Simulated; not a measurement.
**NiO$_{2}$: density, localisation and related maps**

Input file:

```
crystal:
  lattice:
    - [0.0, 3.9175385118, 3.9175385118]
    - [3.9175385118, 0.0, 3.9175385118]
    - [3.9175385118, 3.9175385118, 0.0]
  atoms:
    - { symbol: Ni, position: [0.625, 0.625, 0.625] }
    - { symbol: Ni, position: [0.625, 0.625, 0.125] }
    - { symbol: Ni, position: [0.625, 0.125, 0.625] }
    - { symbol: Ni, position: [0.125, 0.625, 0.625] }
    - { symbol: O, position: [0.4154898304, 0.8615033899, 0.8615033899] }
    - { symbol: O, position: [0.8615033899, 0.8615033899, 0.8615033899] }
    - { symbol: O, position: [0.8345101696, 0.3884966101, 0.3884966101] }
    - { symbol: O, position: [0.3884966101, 0.3884966101, 0.8345101696] }
    - { symbol: O, position: [0.3884966101, 0.3884966101, 0.3884966101] }
    - { symbol: O, position: [0.3884966101, 0.8345101696, 0.3884966101] }
    - { symbol: O, position: [0.8615033899, 0.8615033899, 0.4154898304] }
    - { symbol: O, position: [0.8615033899, 0.4154898304, 0.8615033899] }
basis:
  ecutwfc: 500
kpoints:
  mp_grid: { grid: [6, 6, 6] }
hamiltonian:
  xc: r2scan
scf:
  occupations: { method: gaussian, width: 0.05 }
output:
  forces: true
  stress: true
  eigenvalues: true
  write_density: true
  write_potential: true
  elf: true
  volumetric_format: npy
```

Launched as:

```sh
dft run input.yaml --threads 2 --pin off --max-ram 5120MiB --backend cpu --events-out ev --progress --plain --runs-dir out
```

Below, planes, directions and counts refer to the conventional cell (a = 7.84 Å, b = 7.84 Å, c = 7.84 Å, α = 90.00°, β = 90.00°, γ = 90.00°).

Space group Fd-3m; a cell that goes back to a database of computed crystals (as listed there, or changed since), not necessarily the ambient phase; computed without spin polarisation.

Method: DFT r2SCAN, scalar-relativistic, plane waves, PAW.

In a PAW calculation such maps are meaningful between the atoms, not at the nuclei.

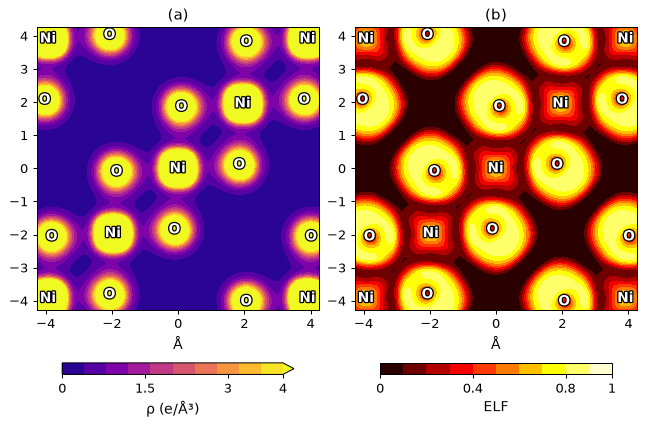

Figure 1. (a) valence charge density (pseudo); (b) electron localisation function on the (100) plane of the conventional cell.

Describe what can be read from this map.

Atoms in the plane: Ni and O. Ni–O (1.86 Å): ρ is about 0.85 e/Å³ halfway; the ELF peaks at about 0.85 in the valence shell of O, 0.6 Å from its nucleus, and is about 0.30 at the midpoint. Between the atoms the lowest density in this plane is 0.004 e/Å³. The features right at Ni lie inside the PAW spheres, where the map follows smoothed inner orbitals and isn't to be read closely.

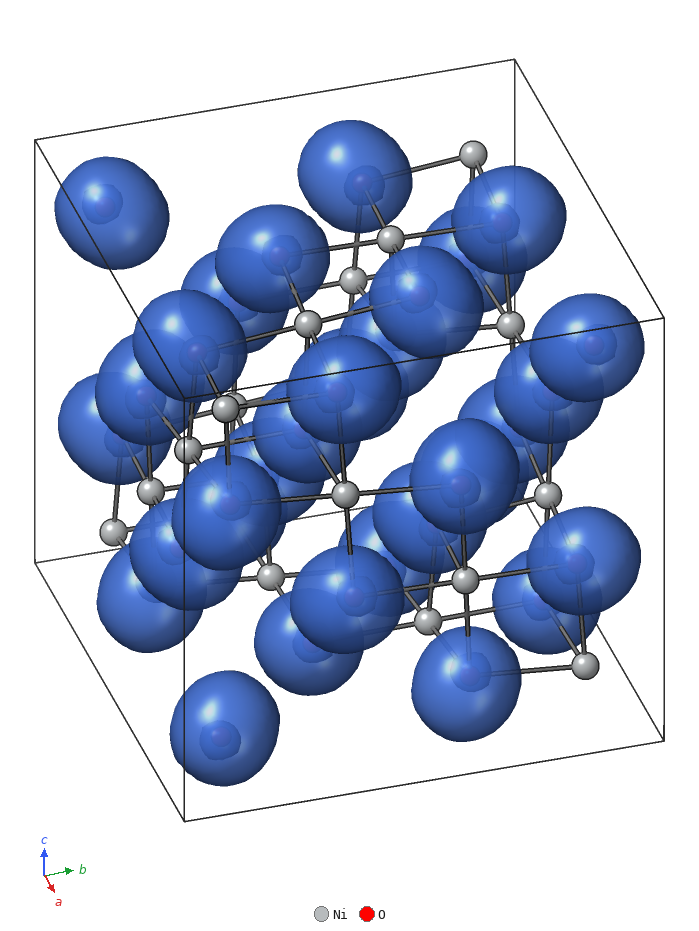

Figure 2. Isosurface of the ELF at 0.65 (blue), seen at an oblique angle. Only the valence region is drawn (cores and ρ < 0.01 e/Å³ removed). Sticks mark near contacts.

Where are the electrons localised?

At this value the surface marks out 32 regions wrapped around O (the valence shell of each), counted in one cell of 48 atoms. Regions shared between cells count once.

Does the calculation make it a metal, or give it a gap?

It is gapped, with a Kohn–Sham gap of 1.6 eV at the computed k-points (the band edges may lie off the mesh, which would make the gap smaller).

Cost: the r2SCAN single point behind this (12 atoms in its input) took 16 s of wall time on 2 threads of Intel Xeon at 2.7 GHz, with a peak memory of 0.89 GiB. The host was shared, so the time is rough. The program was a development build.
